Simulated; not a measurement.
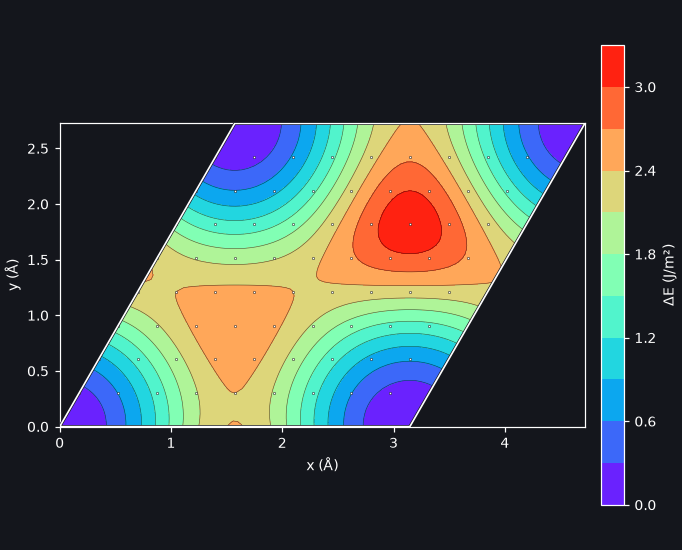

AlGaN₂ (P3m1, No. 156; 8 atoms in the cell). Gamma surface: rigid slide across a plane, one fault a cell; the plane is (0 0 1) of the conventional cell, and the faces at the cut hold N and Ga. Places are given modulo a cell vector. The map is drawn in real space over the plane of the slide. Nothing is relaxed (rigid halves, spacing across the cut fixed). Grid: 9 × 9 points; 19 points were computed and 62 follow by symmetry. All energies are given in J/m² relative to the lowest grid point. Method: DFT PBEsol, scalar-relativistic, plane waves, PAW. Settings: cutoff 520 eV, k-mesh 8×8×3 in the order of the run's cell vectors, gaussian smearing 0.05 eV, no spin polarisation.

Drawn: filled contours, dots at the grid points, the outline of one cell of the plane. Between grid points the surface is interpolated.

The lowest grid point is at (0/9, 0/9) of the cell vectors. It is the only kind of minimum in the scanned range. The highest grid point, (6/9, 6/9) of the cell vectors, lies 3.19 J/m² above the lowest. On the interpolated surface the easiest way out of the lowest well to its copy in the next cell or period passes a barrier of about 2.4 J/m². The gap on the k-mesh is 2.8 eV at the lowest point and runs from 1.7 to 2.8 eV over the map.

The level of theory is changed to DFT LDA, scalar-relativistic, plane waves, PAW; with it change the cell, relaxed at the new level (first cell vector 3.119 Å, before 3.147 Å).

Question: What does this change do to the map?

Answer: The lowest place stays at (0/9, 0/9) of the cell vectors. The span from the lowest to the highest grid point grows from 3.19 to 3.37 J/m². The easiest pass out of the lowest well goes from about 2.4 to about 2.5 J/m² on the interpolated surfaces. In the new map: the gap on the k-mesh is 3.1 eV at the lowest point and runs from 2.0 to 3.1 eV over the map.

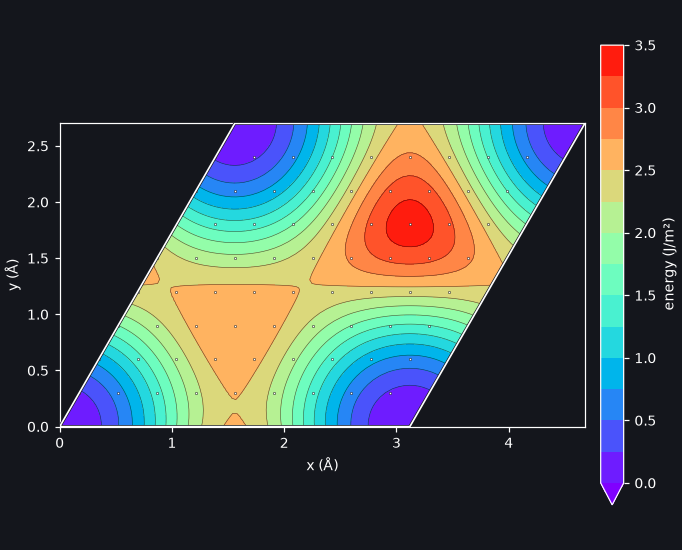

The map after the change, on a colour scale of its own. Drawn: filled contours, dots at the grid points, the outline of one cell of the plane. Between grid points the surface is interpolated.

PAW datasets: the set soft_1.

Cost: two timed runs behind this (inputs of 8 atoms) needed 11 min of wall time each, on 2 threads of Arm Neoverse N1. Launch command: `dft run input.yaml --threads 2 --pin off --max-ram 4096MiB --backend cpu --events-out ev --progress --plain --runs-dir out`. The hosts were shared with other jobs. The program was a development build.
